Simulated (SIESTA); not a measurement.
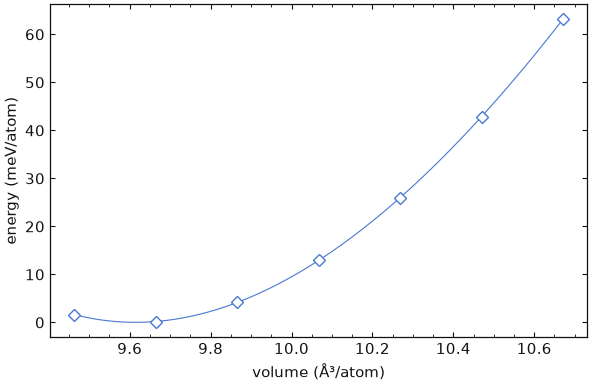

The plot gives the computed energy against volume for FeO, space group R-3m (No. 166).

Structure:
```xyz
2
Lattice="1.5188 0.8769 2.5196 -1.5188 0.8769 2.5196 0.0000 -1.7538 2.5196" Properties=species:S:1:pos:R:3 pbc="T T T"
Fe    0.0000    0.0000    0.0000
O     0.0000    0.0000    3.7794
```

Calculation (SIESTA 5.4.2): DFT in numerical atomic orbitals with pseudopotentials, collinear spins; energies at scaled volumes of the given cell, shape and fractions fixed, counted from the fit's minimum, third-order Birch-Murnaghan fit. Level: PBEsol, collinear spin.

k mesh 8×8×8; occupations Fermi–Dirac; smearing width 0.05 eV; potentials PseudoDojo 0.4 standard, converted to PSML, two zetas on semicore shells; program settings basis DZP, mesh cutoff 800 Ry.

This calculation gives: equilibrium volume 9.61 Å³/atom and bulk modulus 211 GPa.

Now Fe is replaced by Co on all its sites, which gives CoO in the same structure. Predict the effect.

The equilibrium volume falls from 9.61 to 9.12 Å³/atom (−5.1 %) and the bulk modulus falls from 211 to 186 GPa (−12 %).

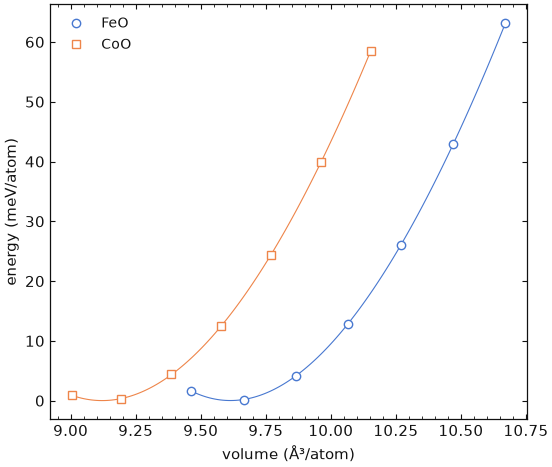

The two results together.

For both, limits of the calculation: mulliken charges mean little with such far-reaching orbitals; short basis over semicore shells; the atomic fractions, and in a volume scan the shape, are frozen while scaling, which makes layered, chain and framework solids too stiff.

V0 and the bulk modulus come from third-order Birch–Murnaghan fits.

Of two timed runs behind this (PBEsol equation of state; inputs of 2 atoms), the shorter took 7 min of wall time and the longer 10 min, on one thread of Arm Neoverse V1 or Arm Neoverse V2. The hosts were shared with other jobs, which can slow a run.
